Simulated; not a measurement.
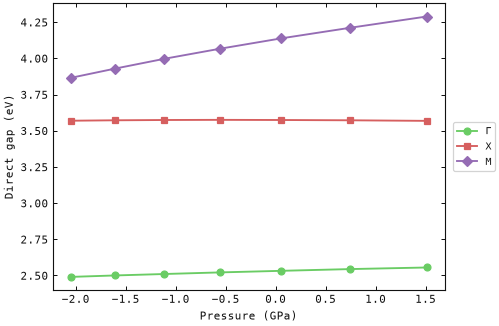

Direct gap at each named k point.

System: SrHI, space group P4/nmm, 6 atoms in the cell. The cell is scaled at fixed shape and fractional positions. At 26.91 Å³/atom, a = 4.371 Å, c = 8.450 Å (tetragonal axes). Computed with an electronic-structure code: PBEsol, all-electron LAPW, no spin polarisation, no spin-orbit coupling, 6×6×3 k mesh.

**How does each gap move from −2.1 GPa to 1.5 GPa?**

Γ rises by 0.06 eV, X stays within 0.01 eV and M rises by 0.43 eV.

**What are the pressure coefficients?**

Straight lines through the points have slopes of +18 at Γ, 0 at X and +119 at M (meV per GPa).

The values:
```
pressure  Γ (eV)  X (eV)  M (eV)  volume (Å³/atom)
−2.1 GPa    2.49    3.57    3.86             28.52
−1.6 GPa    2.50    3.57    3.93             27.98
−1.1 GPa    2.51    3.57    4.00             27.45
−0.6 GPa    2.52    3.58    4.07             26.91
 0.1 GPa    2.53    3.57    4.14             26.37
 0.7 GPa    2.54    3.57    4.21             25.83
 1.5 GPa    2.55    3.57    4.29             25.29
```

The smallest gap over all k points computed is 2.24, 2.23, 2.22, 2.20, 2.18, 2.14 and 2.10 eV in turn; it lies up to 0.45 eV under the lowest value plotted. Forces of over 1 eV/Å show positions far from the minimum, so gaps and moduli don't describe the material at rest. Spin-orbit coupling is left out, which matters for I. LDA, GGA and most meta-GGA functionals understate gaps. A mesh with an odd division misses points of the zone boundary, where a smaller gap can lie.

Timing: 7 timed runs behind this (PBEsol single point; inputs of 6 atoms) took 4.5 to 6 s of wall time each (median 5.5 s), on 4 threads of Intel Xeon 6975P-C (Granite Rapids). Launch command: `dft run input.yaml --threads 4 --pin off --max-ram 12288MiB --backend cpu --events-out ev --progress --plain --runs-dir out`. The hosts were shared, so the times are rough. The program was a development build.
